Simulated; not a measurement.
System: ZnSe, space group P6_3mc (No. 186).

Structure:
```yaml
crystal:
  lattice:
    - [3.98000, 0.00000, 0.00000]
    - [-1.99000, 3.44678, 0.00000]
    - [0.00000, 0.00000, 6.53000]
  atoms:
    - { symbol: Zn, position: [0.33333, 0.66667, 0.00000] }
    - { symbol: Zn, position: [0.66667, 0.33333, 0.50000] }
    - { symbol: Se, position: [0.33333, 0.66667, 0.38500] }
    - { symbol: Se, position: [0.66667, 0.33333, 0.88500] }
```

How it was computed, with an electronic-structure code: deformation of a crystal at fixed volume, lengths along the axis scaled against those across it, fractional coordinates fixed, by plane-wave density functional theory with PAW datasets, free energies less that of the undisturbed cell, pressure positive in compression; scalar-relativistic. Level: PBE, no spin polarisation.

wave cutoff 420 eV; k mesh 9×9×6; occupations Gaussian; smearing width 0.05 eV; k shift (0, 0, 0) (mesh steps); start as given; path axial; axis direction (0, 0, 1) (Cartesian unit vector).

What does the calculation give for the energy change, pressure and gap on the k mesh against relative axial ratio? The relative axial ratio takes the values 0.85, 0.92, 0.96, 1.00, 1.05, 1.10, 1.20.

The energy change is 129 meV/atom at relative axial ratio 0.85 and 188 meV/atom at 1.20; the lowest computed point is at relative axial ratio 1.00 (0 meV/atom), and no other minimum shows. The pressure goes from 5.435 GPa at relative axial ratio 0.85 to 8.217 GPa at 1.20, not monotonically, with a low of 3.285 GPa at 0.96. The gap on the k mesh stays open and runs from 1.135 eV at relative axial ratio 0.85 to 0.929 eV at 1.20, with its largest value, 1.431 eV, at 1.00.

```json
{"axial ratio relative to the start": "0.85", "energy change (meV/atom)": "129", "pressure (GPa)": "5.435", "gap on the k mesh (eV)": "1.135"}
{"axial ratio relative to the start": "0.92", "energy change (meV/atom)": "22", "pressure (GPa)": "3.572", "gap on the k mesh (eV)": "1.300"}
{"axial ratio relative to the start": "0.96", "energy change (meV/atom)": "1", "pressure (GPa)": "3.285", "gap on the k mesh (eV)": "1.346"}
{"axial ratio relative to the start": "1.00", "energy change (meV/atom)": "0", "pressure (GPa)": "3.432", "gap on the k mesh (eV)": "1.431"}
{"axial ratio relative to the start": "1.05", "energy change (meV/atom)": "22", "pressure (GPa)": "4.105", "gap on the k mesh (eV)": "1.386"}
{"axial ratio relative to the start": "1.10", "energy change (meV/atom)": "64", "pressure (GPa)": "5.194", "gap on the k mesh (eV)": "1.273"}
{"axial ratio relative to the start": "1.20", "energy change (meV/atom)": "188", "pressure (GPa)": "8.217", "gap on the k mesh (eV)": "0.929"}
```

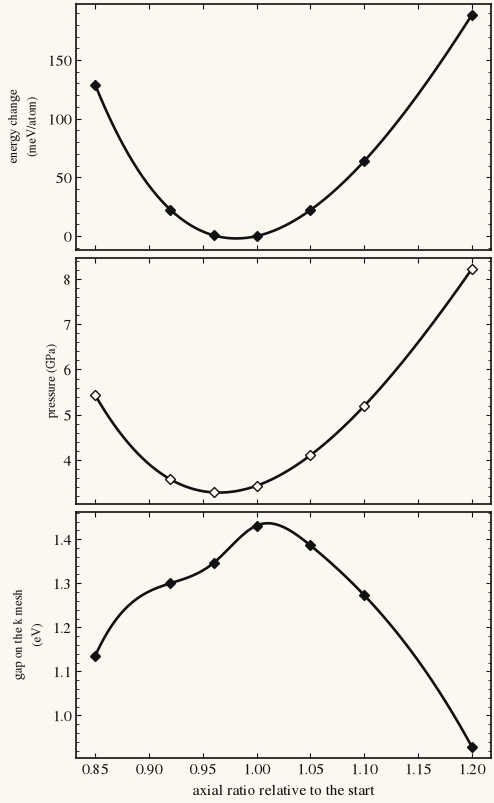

Note: odd k mesh can miss points on the zone edge; reference crystal is not relaxed; the atomic fractions, and in a volume scan the shape, are frozen while scaling, which makes layered, chain and framework solids too stiff.

Time and hardware: 7 of the runs behind this (PBE single point; inputs of 4 atoms) needed 22 to 25 s of wall time each (median 23 s), on one thread (processor not recorded). The program was a development build.
